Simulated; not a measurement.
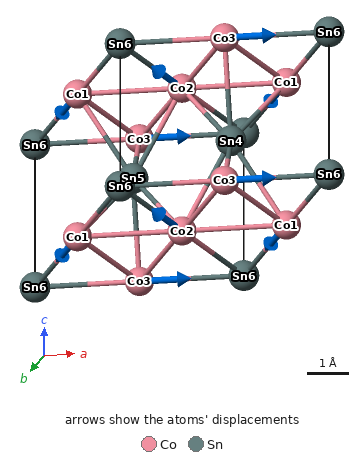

Normal modes of a crystal of CoSn, space group P6/mmm (No. 191), at the zone centre. The optical levels lie at 84, 108 (×3), 170 (×2), 171 (×2), 187, 189 (×2), 249 (×2), 269, 273 cm⁻¹. One mode is drawn. Displacements are drawn as blue arrows; their common scale and sign are arbitrary. A ball-and-stick model of the cell of the calculation, seen from a free direction.

Method: DFT PBEsol, scalar-relativistic, plane waves, PAW. (plane-wave cutoff 420 eV; k-point mesh 12 × 12 × 12; occupations gaussian; smearing width 0.15 eV; no spin polarisation)

### Which of these frequencies is the drawn mode's?

The level at 84 cm⁻¹. This is the B₁u mode, the lowest optical level, silent by symmetry (neither infrared- nor Raman-active). The Sn (2d) and Sn (1a) atoms stay at rest; atoms of one kind move against one another, with no net shift of their sublattice.

Limits of the set-up: an element that often carries a moment was run without spin polarisation.

Timing: the PBEsol phonon run behind this needed 7.8 min of wall time on 2 threads of Intel Xeon Platinum 8375C (Ice Lake), with a peak memory of 2.2 GiB. The host was shared, and the program was a development build.
